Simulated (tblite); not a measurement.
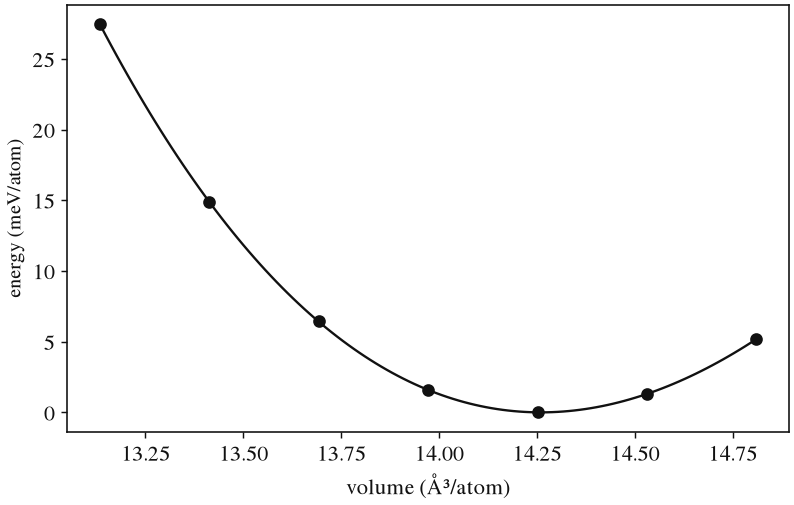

Calculation (tblite 0.8.0): tight-binding or semiempirical theory, collinear spins; energies at scaled volumes of the given cell, shape and fractions fixed, counted from the fit's minimum, third-order Birch-Murnaghan fit. Level: GFN1-xTB, collinear spin.

k mesh 1×1×1; occupations Fermi–Dirac; smearing width 0.05 eV; potentials the method's own minimal valence basis; fixed cell moment 4 μB; program settings supercell 3,3,1.

Cell as given: a = 3.340 Å, b = 3.340 Å, c = 5.785 Å, α = 90.00°, β = 90.00°, γ = 120.00°; 4 atoms.

Figure. Energy against volume for VS, space group P6_3/mmc (No. 194).

A third-order Birch–Murnaghan fit gives V0 = 14.26 Å³/atom, B0 = 84.1 GPa and B′ = 4.9. The energy is 27.45 meV/atom at volume 13.13 Å³/atom and 5.19 meV/atom at 14.81 Å³/atom; the lowest computed point is at volume 14.25 Å³/atom (0.00 meV/atom).

Limits of the calculation: gamma point supercell; settings unsound, not the property of this crystal; the atomic fractions, and in a volume scan the shape, are frozen while scaling, which makes layered, chain and framework solids too stiff.

Input file:
```
import json
import numpy as np
from ase import Atoms
from ase.units import Bohr, Hartree, GPa, kB
from tblite.interface import Calculator

atoms = Atoms(['V', 'V', 'S', 'S'],
    cell=[[3.3400000000, 0.0000000000, 0.0000000000],
     [-1.6700000000, 2.8925248486, 0.0000000000],
     [0.0000000000, 0.0000000000, 5.7850000000]],
    scaled_positions=[[0.0000000000, 0.0000000000, 0.5000000000],
     [0.0000000000, 0.0000000000, 0.0000000000],
     [0.6666666667, 0.3333333333, 0.7500000000],
     [0.3333333333, 0.6666666667, 0.2500000000]],
    pbc=True)
n = len(atoms)
atoms = atoms.repeat((3, 3, 1))
calc = Calculator("GFN1-xTB", atoms.numbers, atoms.positions / Bohr, charge=0, uhf=36,
                  lattice=atoms.cell[:] / Bohr, periodic=atoms.pbc)
calc.set("accuracy", 1.0)
calc.set("temperature", 580.2 * kB / Hartree)
calc.set("max-iter", 150)
calc.add("spin-polarization", 1.0)
res = calc.singlepoint()
energy = res.get("energy") * Hartree
forces = -res.get("gradient") * Hartree / Bohr
stress = res.get("virial") * Hartree / atoms.get_volume() / GPa
levels, occ = np.atleast_2d(res.get("orbital-energies")) * Hartree, np.atleast_2d(res.get("orbital-occupations"))
print(f"energy per atom {energy / len(atoms):.6f} eV, pressure {-np.trace(stress) / 3:.3f} GPa")
for s, f, c in zip(atoms.symbols[:n], forces, res.get("charges")):
    print(f"{s:2s} force {f[0]:10.5f} {f[1]:10.5f} {f[2]:10.5f} eV/A  charge {c:8.4f}")
json.dump(dict(energy=energy, forces=forces.tolist(), stress=stress.tolist(), charges=res.get("charges").tolist(),
               levels=levels.tolist(), occupations=occ.tolist()), open("results.json", "w"))
```

Command:
```bash
python run.py
```

Cost: 8 timed runs behind this took 8.7 to 64 s of wall time each (median 9.2 s), on one thread of Arm Neoverse V1. The hosts were shared with other jobs, which can slow a run.
